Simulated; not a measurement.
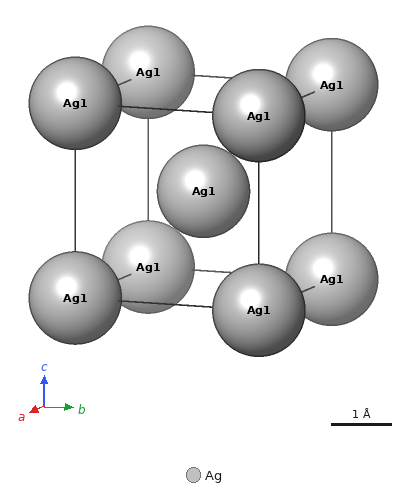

The structure as given in the input (spheres-only view of the cell 2 times as large as that of the calculation, set on its symmetry axes, seen slightly off an axis; atoms are numbered from 1 in the order of the input).

## From Ag to K

System: Ag (Im-3m, 1 atom in the cell).
Method of the first run: DFT PBE, scalar-relativistic, plane waves, PAW, no spin polarisation.
System of the second run: K (Im-3m, 1 atom in the cell).

On the first run: The structure derives from a Materials Project entry. On the second run: The structure was made by swapping elements on the sites of another compound; it need not be a known phase. It belongs to a series of runs on one base structure; here: Ag -> K on all its sites. Text and figures count atoms from 1; the logs count them from 0 in places.

**Input, the first run**
```yaml
crystal:
  lattice:
    - [-1.655654, 1.655654, 1.655654]
    - [1.655654, -1.655654, 1.655654]
    - [1.655654, 1.655654, -1.655654]
  atoms:
    - { symbol: Ag, position: [0.0, 0.0, 0.0] }
basis:
  ecutwfc: 420
kpoints:
  mp_grid: { grid: [8, 8, 8] }
hamiltonian:
  xc: pbe
scf:
  occupations: { method: gaussian, width: 0.1 }
output:
  forces: true
  stress: true
  eigenvalues: true
```

Launched with:
```bash
dft run input.yaml --threads 1 --pin off --max-ram 2560MiB --backend cpu --events-out ev --progress --plain --runs-dir out
```

Hardware: 1 thread of Intel Xeon (Granite Rapids), 12 GiB of memory available, shared host.

**Output, shortened to warnings, some set-up lines, iterations and results (the first run)**
```
Basis set: ecut = 420 eV, 369 PW (Γ), exchange–correlation on 40×40×40 points (8 copies of the dense FFT grid, shifted against one another)
Symmetry: 48 space group operations
k-points: 29 of 512
Initial density: superposition of atomic densities (neutral atoms: chi_scale 0, normalization atom), corrected by the library's trained network
[...]
SCF iter   1: F=—  HF=-7590.474694 eV  |F-HF|=—  |Δ(HF+E_count)|=         —  Δρ=1.06e-3  dr2=8.92e-5  ethr=1.77e-3  ⟨swp⟩=4.6  Hψ=1970  notcnv=0
SCF iter   2: F=—  HF=-7590.474864 eV  |F-HF|=—  |Δ(HF+E_count)|=   1.70e-4  Δρ=5.63e-4  dr2=2.49e-5  ethr=4.70e-7  ⟨swp⟩=2.8  Hψ=885  notcnv=0
SCF iter   3: F=—  HF=-7590.474896 eV  |F-HF|=—  |Δ(HF+E_count)|=   3.28e-5  Δρ=1.32e-4  dr2=1.48e-6  ethr=1.31e-7  ⟨swp⟩=2.0  Hψ=555  notcnv=0
SCF iter   4: F=—  HF=-7590.474898 eV  |F-HF|=—  |Δ(HF+E_count)|=   1.57e-6  Δρ=5.25e-5  dr2=4.55e-7  ethr=7.77e-9  ⟨swp⟩=2.3  Hψ=616  notcnv=0
SCF iter   5: F=-7590.474898 eV  HF=-7590.474898 eV  |F-HF|=7.07e-9  |Δ(HF+E_count)|=   4.02e-8  Δρ=1.02e-5  dr2=1.02e-8  ethr=2.40e-9  ⟨swp⟩=2.0  Hψ=552  notcnv=0
SCF iter   6: F=-7590.474898 eV  HF=-7590.474898 eV  |F-HF|=1.07e-9  |Δ(HF+E_count)|=   8.13e-9  Δρ=3.23e-6  dr2=1.78e-9  ethr=5.37e-11  ⟨swp⟩=2.9  Hψ=1388  notcnv=0
SCF 1 converged in 6 iterations: F = -7590.474898 eV  dr2 = 1.78e-9
SCF converged after 6 iterations
Free energy (F): -7590.474898 eV
Harris-Foulkes:  -7590.474898 eV  (|F-HF|=1.07e-9)
Internal energy: -7590.467646 eV  (E = F + TS)
E sigma→0 (E₀):  -7590.471272 eV
Entropy (-TS):   -0.007252 eV (-7.252 meV/atom)
Fermi energy:    16.152140 eV
--- Per-component energies (eV) ---
  E_band       = -256.972515
  E_kinetic    = 526.829544
  E_local      = -2290.663680  (includes V_loc(G=0)·N_el)
  E_nonlocal   = 80.147516
  E_hartree    = 1036.415130
  E_xc         = -184.573418
  E_vxc        = -234.490026  (∫ρ·V_xc dr)
  E_paw        = -3902.089408  (= ΣΔE_a)
  E_vpaw       = -411.629052  (= ΣTr[D̂ρ^β])
  E_aug_tail   = 0.000313  (compensation charges beyond the density's cutoff)
  E_ewald      = -2856.533643
  E_smearing   = -0.007252  (= −TS)
  E_closure    = 0.000000  (closes the sum)
  Σ components = -7590.474898   (vs F -7590.474898, Δ=0.00e0)
--- Forces (eV/Å), atoms counted from 1 ---
  atom   1  Ag     0.00000000     0.00000000     0.00000000
  max |Σ_I F_I| component: 2.01e-31 eV/Å
--- Stress (GPa, compression-positive) ---
       -0.772058       0.000000      -0.000000
        0.000000      -0.772058      -0.000000
        0.000000       0.000000      -0.772058
  P = ⅓ Tr σ = -0.7721 GPa (-7.721 kbar)
```

The input of the second run differs as follows (lines with − go, lines with + come):
```diff
-    - [-1.655654, 1.655654, 1.655654]
-    - [1.655654, -1.655654, 1.655654]
-    - [1.655654, 1.655654, -1.655654]
+    - [-2.0887834087, 2.0887834087, 2.0887834087]
+    - [2.0887834087, -2.0887834087, 2.0887834087]
+    - [2.0887834087, 2.0887834087, -2.0887834087]
-    - { symbol: Ag, position: [0.0, 0.0, 0.0] }
+    - { symbol: K, position: [0.0, 0.0, 0.0] }
-  mp_grid: { grid: [8, 8, 8] }
+  mp_grid: { grid: [6, 6, 6] }
```

How does the second run compare with the first run?

The total energies belong to different systems, so their difference says nothing on which is more stable or more accurate. The pressure goes from −0.77 to 9.26 GPa. The volume per atom goes from 18.15 to 36.45 Å³. The number of SCF iterations is the same. The irreducible k-points go from 29 to 16. The plane waves at Γ go from 369 to 683.

**Output, shortened to warnings, some set-up lines, iterations and results (the second run)**
```
Basis set: ecut = 420 eV, 683 PW (Γ), exchange–correlation on 50×50×50 points (8 copies of the dense FFT grid, shifted against one another)
Symmetry: 48 space group operations
k-points: 16 of 216
Initial density: superposition of atomic densities (neutral atoms: chi_scale 0, normalization atom), corrected by the library's trained network
[...]
SCF iter   1: F=—  HF=-1537.138884 eV  |F-HF|=—  |Δ(HF+E_count)|=         —  Δρ=8.21e-4  dr2=1.22e-4  ethr=1.77e-3  ⟨swp⟩=5.2  Hψ=1043  notcnv=0
SCF iter   2: F=—  HF=-1537.138939 eV  |F-HF|=—  |Δ(HF+E_count)|=   5.48e-5  Δρ=5.24e-4  dr2=5.85e-5  ethr=1.35e-6  ⟨swp⟩=2.2  Hψ=343  notcnv=0
SCF iter   3: F=—  HF=-1537.139074 eV  |F-HF|=—  |Δ(HF+E_count)|=   1.36e-4  Δρ=7.77e-5  dr2=1.53e-6  ethr=6.50e-7  ⟨swp⟩=2.4  Hψ=196  notcnv=0
SCF iter   4: F=—  HF=-1537.139077 eV  |F-HF|=—  |Δ(HF+E_count)|=   2.76e-6  Δρ=2.21e-5  dr2=1.52e-7  ethr=1.70e-8  ⟨swp⟩=2.8  Hψ=209  notcnv=0
SCF iter   5: F=-1537.139077 eV  HF=-1537.139077 eV  |F-HF|=1.05e-8  |Δ(HF+E_count)|=   3.20e-7  Δρ=4.19e-6  dr2=5.44e-9  ethr=1.69e-9  ⟨swp⟩=2.4  Hψ=187  notcnv=0
SCF iter   6: F=-1537.139077 eV  HF=-1537.139077 eV  |F-HF|=3.08e-10  |Δ(HF+E_count)|=   1.12e-8  Δρ=1.01e-6  dr2=3.59e-10  ethr=6.05e-11  ⟨swp⟩=3.1  Hψ=595  notcnv=0
SCF 1 converged in 6 iterations: F = -1537.139077 eV  dr2 = 3.59e-10
SCF converged after 6 iterations
Free energy (F): -1537.139077 eV
Harris-Foulkes:  -1537.139077 eV  (|F-HF|=3.08e-10)
Internal energy: -1537.125594 eV  (E = F + TS)
E sigma→0 (E₀):  -1537.132336 eV
Entropy (-TS):   -0.013484 eV (-13.484 meV/atom)
Fermi energy:    6.060231 eV
--- Per-component energies (eV) ---
  E_band       = -105.188041
  E_kinetic    = 255.006567
  E_local      = -581.450263  (includes V_loc(G=0)·N_el)
  E_nonlocal   = 13.785849
  E_hartree    = 200.817962
  E_xc         = -135.052767
  E_vxc        = -164.798564  (∫ρ·V_xc dr)
  E_paw        = -782.198289  (= ΣΔE_a)
  E_vpaw       = -29.367350  (= ΣTr[D̂ρ^β])
  E_aug_tail   = -0.000003  (compensation charges beyond the density's cutoff)
  E_ewald      = -508.034650
  E_smearing   = -0.013484  (= −TS)
  E_closure    = 0.000000  (closes the sum)
  Σ components = -1537.139077   (vs F -1537.139077, Δ=0.00e0)
--- Forces (eV/Å), atoms counted from 1 ---
  atom   1  K      0.00000000     0.00000000     0.00000000
  max |Σ_I F_I| component: 1.09e-31 eV/Å
--- Stress (GPa, compression-positive) ---
        9.263999      -0.000000       0.000000
       -0.000000       9.263999       0.000000
       -0.000000      -0.000000       9.263999
  P = ⅓ Tr σ = 9.2640 GPa (92.640 kbar)
```

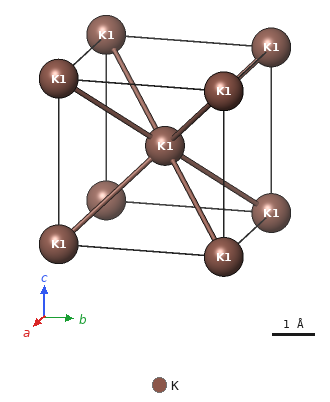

The input structure of the second run (ball-and-stick view of the cell 2 times as large as that of the calculation, set on its symmetry axes, seen slightly off an axis; atoms are numbered from 1 in the order of the input).

**The two runs side by side**

| quantity | the first run | the second run |
| --- | --- | --- |
| outcome | converged | converged |
| free energy per atom (eV) | −7590.4749 | −1537.1391 |
| energy per atom, smearing taken to zero (eV) | −7590.4713 | −1537.1323 |
| gap on the mesh (eV) | 0.00 | 0.00 |
| pressure (GPa) | −0.77 | 9.26 |
| volume per atom (Å³) | 18.15 | 36.45 |
| largest force (eV/Å) | 0.000 | 0.000 |
| SCF iterations | 6 | 6 |
| irreducible k-points | 29 | 16 |
| plane waves at Γ | 369 | 683 |

For the second run: The cell is under a pressure of 9.3 GPa at this level, so it is not at its volume of zero pressure.
